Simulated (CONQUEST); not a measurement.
# Energy of MoSe₂ along an even scaling of the cell

System: MoSe₂ (P6₃/mmc, 12 atoms in the cell).
Method: Kohn-Sham DFT of a periodic cell, LDA, PseudoDojo NC LDA, no spin polarisation (CONQUEST 1.3).

The 7 runs differ only in the geometry, by an even scaling of the cell at fixed fractional positions. The structure derives from an entry of the Crystallography Open Database.

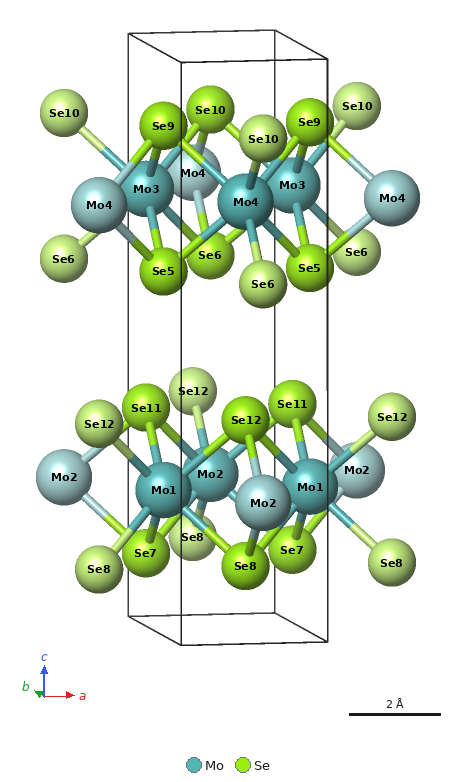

Figure 1. The structure of run 4 (ball-and-stick view of the cell of the calculation, seen slightly off an axis; neighbours outside the cell are drawn fainter; atoms are numbered from 1 in the order of the input).

**Input of run 4**
```
IO.Title MoSe2
IO.Coordinates coords.dat
IO.FractionalAtomicCoords T
IO.Iprint 2
IO.Iprint_init 1
General.NumberOfSpecies 2
General.PseudopotentialType hamann
AtomMove.TypeOfRun static
AtomMove.FullStress T
Grid.PointsAlongX 32
Grid.PointsAlongY 60
Grid.PointsAlongZ 128
DM.SolutionMethod diagon
Diag.MPMesh T
Diag.GammaCentred T
Diag.MPMeshX 5
Diag.MPMeshY 3
Diag.MPMeshZ 2
Diag.kT 0.00183747
minE.SCTolerance 1e-6
SC.MaxIters 100
IO.AtomChargeOutput T
SC.KerkerPreCondition T
SC.KerkerFactor 0.3
SC.LinearMixingFactor 0.3
%block ChemicalSpeciesLabel
1 95.940 Mo
2 78.960 Se
%endblock
```

Command:
```bash
Conquest
```

Lattice vectors (Å) and fractional positions of run 4:
```
   3.288000    0.000000    0.000000
   0.000000    5.694983    0.000000
   0.000000    0.000000   12.900000
Mo  0.000000  0.333333  0.250000
Mo  0.500000  0.833333  0.250000
Mo  0.000000  0.666667  0.750000
Mo  0.500000  0.166667  0.750000
Se  0.000000  0.333333  0.625000
Se  0.500000  0.833333  0.625000
Se  0.000000  0.666667  0.125000
Se  0.500000  0.166667  0.125000
Se  0.000000  0.333333  0.875000
Se  0.500000  0.833333  0.875000
Se  0.000000  0.666667  0.375000
Se  0.500000  0.166667  0.375000
```

Run 2 has the same physical settings and fractional positions; its lattice vectors (Å) are:
```
   3.243562    0.000000    0.000000
   0.000000    5.618014    0.000000
   0.000000    0.000000   12.725654
```

**Results, with one run withheld**

| run | volume per atom (Å³) | free energy per atom, from the lowest run given (meV) | pressure (GPa) | gap on the mesh (eV) |
| --- | --- | --- | --- | --- |
| 1 | 18.922 | 74.59 | 14.90 | 0.81 |
| 2 | 19.324 | ? | ? | ? |
| 3 | 19.727 | 19.84 | 7.24 | 0.84 |
| 4 | 20.129 | 5.99 | 3.87 | 0.86 |
| 5 | 20.532 | 0.00 | 0.90 | 0.87 |
| 6 | 20.935 | 0.89 | −1.62 | 0.89 |
| 7 | 21.337 | 7.89 | −3.96 | 0.90 |

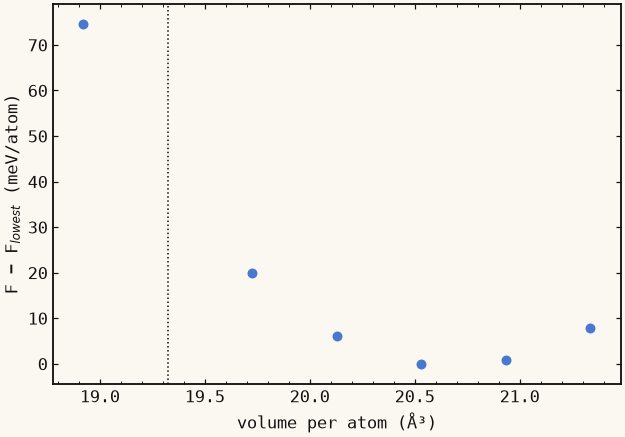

Figure 2. Free energy per atom of the runs given; the dotted line marks run 2.

Fit the runs given and predict run 2.

A cubic polynomial in V^(−2/3) (the Birch–Murnaghan form), fitted to the 6 runs given, misses them by at most 0.04 meV per atom. With x = V^(−2/3) − 0.13466 Å⁻², it reads F = 3.6926 + 4327.6 x + 1.1379e+06 x² + 3.915e+06 x³ (meV per atom). At run 2 it gives 42.34 meV per atom, and the run itself gives 42.39. The slope of the fit gives a pressure −dF/dV of 10.83 GPa there, and the run prints 10.72 GPa. The two needn't agree exactly: the fit is approximate, and the printed stress carries an error of its own. The fit has its minimum at 20.678 Å³ per atom, where V d²F/dV² gives 135 GPa. Cell shape and fractional positions are held, so this is the stiffness under even scaling; the relaxed bulk modulus wasn't computed and can be far lower in a crystal of layers, chains or molecules like this one. The gap on the mesh goes, without turning, from 0.81 eV in run 1 to 0.90 eV in run 7; run 2 has 0.83 eV. These are gaps of this functional on this mesh, which can miss the band edges; they aren't the measured gap.

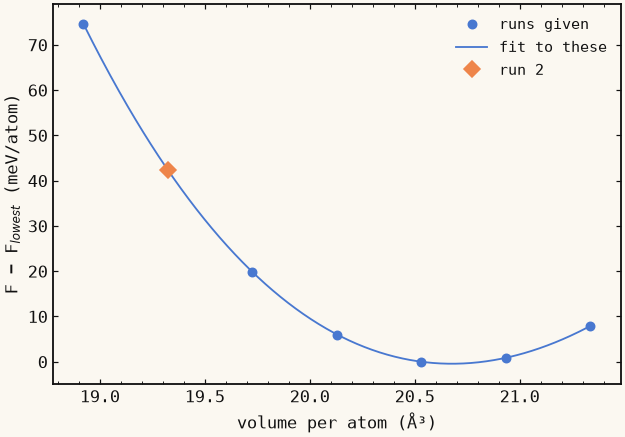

Figure 3. The fit and the withheld run.

**Some lines of the output (run 2)**
```
[...]
          DFT Total Energy                 :     -1251.047255833297640 Ha
          Free Energy (E-TS)               :     -1251.047279653168289 Ha
          DFT Total Energy                 :     -1251.047259134182923 Ha
          Free Energy (E-TS)               :     -1251.047276542778945 Ha
          DFT Total Energy                 :     -1251.047267680224195 Ha
          Free Energy (E-TS)               :     -1251.047274105501629 Ha
          DFT Total Energy                 :     -1251.047272049999719 Ha
          Free Energy (E-TS)               :     -1251.047273957251718 Ha
          DFT Total Energy                 :     -1251.047272276936610 Ha
          Free Energy (E-TS)               :     -1251.047273613197376 Ha
          DFT Total Energy                 :     -1251.047272688649173 Ha
      | Free Energy as E-TS      =     -1251.047273613197376 Ha
      |* DFT total energy        =     -1251.047272688649173 Ha
    force: Average pressure:     10.72027873 GPa
```

Notes: With a small basis of atomic orbitals these values can differ much from converged plane-wave results.

Timing: 7 timed runs behind this (LDA equation of state) needed 2.8 to 3.4 min of wall time each (median 3.1 min), on one thread of Intel Xeon 6975P-C (Granite Rapids). The hosts were shared, so the times are rough.
